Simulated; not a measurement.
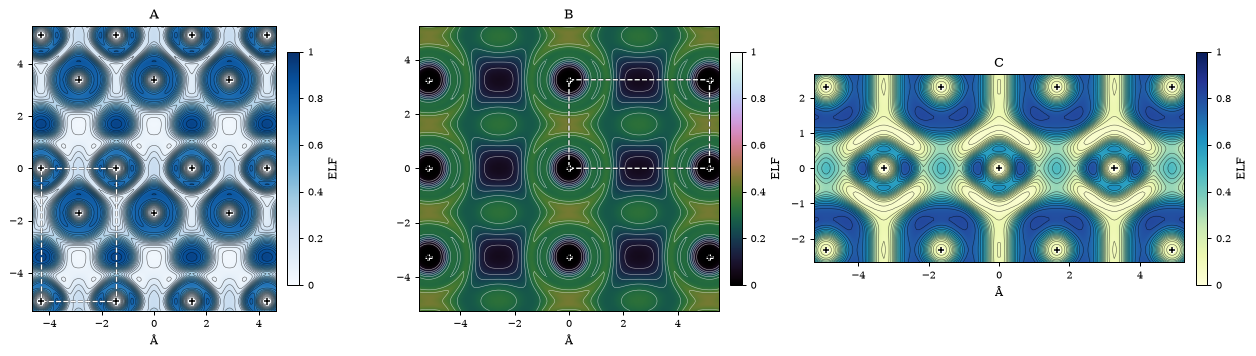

The electron localisation function of 3 systems, each on a plane through atoms (crosses mark nuclei in the plane).

These are results of Kohn-Sham DFT of a periodic cell, HF, built-in PAW, not measurements.

System 1: TaN, the (110) plane of the conventional cell. Space group P-6m2; computed pressure about 5 GPa in this cell.

```
CELL_PARAMETERS angstrom
2.93800 0.00000 0.00000
-1.46900 2.54438 0.00000
0.00000 0.00000 2.88300
ATOMIC_POSITIONS crystal
Ta 0.33333 0.66667 0.50000
N 0.00000 0.00000 0.00000
```

System 2: TiSe, the (101̄) plane of the conventional cell. Space group Pm-3m; a generated structure, not necessarily the stable one.

```cif
data_structure
_symmetry_space_group_name_H-M 'P 1'
_symmetry_Int_Tables_number 1
_cell_length_a 3.2774
_cell_length_b 3.2774
_cell_length_c 3.2774
_cell_angle_alpha 90.000
_cell_angle_beta 90.000
_cell_angle_gamma 90.000
_cell_volume 35.20
loop_
_atom_site_label
_atom_site_type_symbol
_atom_site_fract_x
_atom_site_fract_y
_atom_site_fract_z
_atom_site_occupancy
Ti1 Ti 0.00000 0.00000 0.00000 1
Se1 Se 0.50000 0.50000 0.50000 1
```

System 3: Sn, the (100) plane of the conventional cell. Space group C2/m; a cell that goes back to a database of computed crystals (as listed there, or changed since), not necessarily the ambient phase.

```
Sn
1.0
     0.13191   -0.12777    4.78954
    -3.65836   -3.65472    0.00256
     1.63610   -1.64029   -2.28945
Sn
2
Direct
  0.50000 0.50000 0.00000
  0.00000 0.00000 0.00000
```

Match each panel to its system.

Answer. Panel A is system 1, TaN: the plane holds Ta and N. Ta–N (2.23 Å): the ELF peaks at about 0.85 in the valence shell of N, 0.7 Å from its nucleus, and is about 0.20 at the midpoint: no localised pair shows between them. Panel B is system 3, Sn: the plane holds Sn. Sn–Sn (3.26 Å): the ELF is about 0.45 at the midpoint. Panel C is system 2, TiSe: the plane holds Ti and Se. Ti–Se (2.84 Å): the ELF is about 0.45 at the midpoint.

Wall times: HF single point (2 atoms), 13 s; HF cell relaxation (2 runs), 60 s to 2.2 min each. They ran on 2 threads of Arm Neoverse V1. Launch command: `dft run input.yaml --threads 2 --pin off --max-ram 5632MiB --backend cpu --events-out ev --progress --plain --runs-dir out`. The times give a sense of scale, and aren't a controlled comparison. The hosts were shared, so the times are rough. The program was a development build.
